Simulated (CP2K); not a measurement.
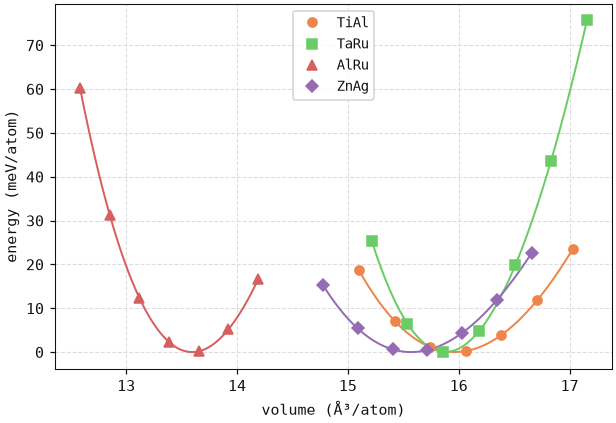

Plotted: energy against volume, with one curve for each compound, for AlRu, TaRu, TiAl and ZnAg (all in space group Pm-3m (No. 221)).

Computed with CP2K 2026.2: DFT in Gaussian orbitals with a plane-wave density, no spin polarisation; energies at scaled volumes of the given cell, shape and fractions fixed, counted from the fit's minimum, third-order Birch-Murnaghan fit. Level: r2SCAN.

```tsv
setting	value
occupations	Fermi–Dirac
potentials	GTH SCAN with UZH TZVP basis
density cutoff	9184 eV
```

Settings that differ: TiAl: k mesh 8×8×8, smearing width 0.01 eV; TaRu: k mesh 8×8×8, smearing width 0.0259 eV; AlRu: k mesh 9×9×9, smearing width 0.05 eV; ZnAg: k mesh 8×8×8, smearing width 0.0259 eV.

Order the curves by fitted equilibrium volume, smallest first.

Answer. AlRu 13.596, ZnAg 15.570, TaRu 15.879, TiAl 15.964 Å³/atom.

Order the curves by fitted bulk modulus, smallest first.

Answer. ZnAg 108.9, TiAl 117.3, AlRu 221.7, TaRu 271.2 GPa.

Cost: 4 timed runs behind this (r2SCAN equation of state; inputs of 2 atoms) took 9.1 to 25 min of wall time each, on one thread of Arm Neoverse V2. The hosts were shared with other jobs, which can slow a run.
